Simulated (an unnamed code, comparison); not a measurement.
System: LaIr₂Si₂, space group I4/mmm (No. 139).

How it was computed, with the unnamed code: density functional and related methods for the ideal system with static nuclei, beside a published experiment.

```csv
setting,value
measurement temperature,300 K
```

The measurement: powder XRD, Rietveld; annealed at 900 C and slowly cooled.

Settings: LDA: 420 eV, k mesh 12×12×12, own relaxed cell; PBE: 420 eV, k mesh 12×12×12, own relaxed cell; PBE+D3(BJ): 420 eV, k mesh 12×12×12, own relaxed cell; PBEsol: 420 eV, k mesh 12×12×12, own relaxed cell; r2SCAN: 500 eV, k mesh 12×12×12, own relaxed cell.

What does the calculation give for the lattice constant a (I4/mmm, standard setting) by several levels of theory beside the measured value? The cases: LDA; PBE; PBE+D3(BJ); PBEsol; r2SCAN.

The measured value is 4.1111 ± 0.0001 Å. Nearest: PBE+D3(BJ). From nearest to farthest: PBE+D3(BJ) 4.105 (−0.1 %); PBEsol 4.098 (−0.3 %); r2SCAN 4.126 (+0.4 %); PBE 4.140 (+0.7 %); LDA 4.076 (−0.9 %) (values in Å). The measurement lies within the span of the levels: LDA falls short and PBE overshoots, the usual pattern of over- and underbinding.

```tsv
source	lattice constant (Å)
LDA	4.076
PBE	4.140
PBE+D3(BJ)	4.105
PBEsol	4.098
r2SCAN	4.126
measured	4.111
```

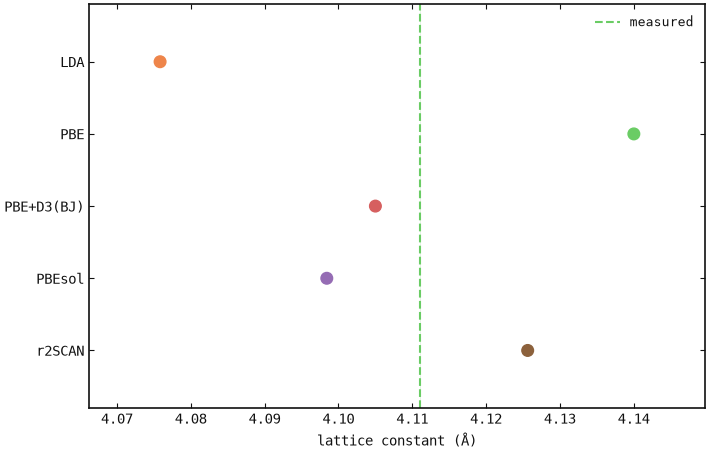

Keep in mind: about the measurement and the calculation: same lattice constant of the same I4/mmm phase, measured at 300 K against static nuclei; runs made as convergence tests (coarser mesh, lower cutoff, thinner slab) are left out here.

Notes kept with the whole set of runs made for this paper; some concern runs or levels that aren't shown here:
- Warning in the output of PBE, cutoff lowered to 240 eV probe on 6×6×6, PBE, cutoff lowered to 240 eV relax on 12×12×12, PBE, cutoff lowered to 240 eV tightm on 12×12×12: Warning: basis.ecutwfc = 240 eV is below the records' recommended 420 eV, and the density's cutoff is lower with it unless basis.ecutrho_ratio is high enough to keep the records' density cutoff: compare with a run at a higher cutoff
- Cells, moduli and phonons were computed without spin-orbit coupling.
- The levels marked 'coarse k mesh' or 'cutoff lowered' are unconverged on purpose, to show what the saving costs.
- The runs used are flagged as follows: the cutoff lies below the one recommended for the datasets (PBE, cutoff lowered to 240 eV probe on 6×6×6, PBE, cutoff lowered to 240 eV relax on 12×12×12, PBE, cutoff lowered to 240 eV tightm on 12×12×12).
- The levels differ in their occupations: smearing of 0.15 eV for PBE, coarse k mesh, PBE, cutoff lowered to 240 eV; smearing of 0.1 eV for LDA, PBE, PBE+D3(BJ), PBEsol, r2SCAN.

Wall-clock times with 5 atoms in the input, where recorded: PBE single point (3 runs), 1.2 to 3.7 s each on 1 to 2 threads; PBE+D3(BJ) cell relaxation, 1.7 min on 2 threads; LDA cell relaxation, 1.9 min on 2 threads; PBEsol cell relaxation, 2 min on 2 threads; PBE cell relaxation (5 runs), 11 s to 3.3 min each on 1 to 2 threads; r2SCAN cell relaxation, 3.1 min on 2 threads. They ran on Arm Neoverse V1 or Intel Xeon 6975P-C (Granite Rapids). Launch command of the longest: `dft run input.yaml --threads 1 --pin off --max-ram 2560MiB --backend cpu --events-out ev --progress --plain --runs-dir out`. The times give a sense of scale, and aren't a controlled comparison. The hosts were shared, so the times are rough. The unnamed code was a development build.
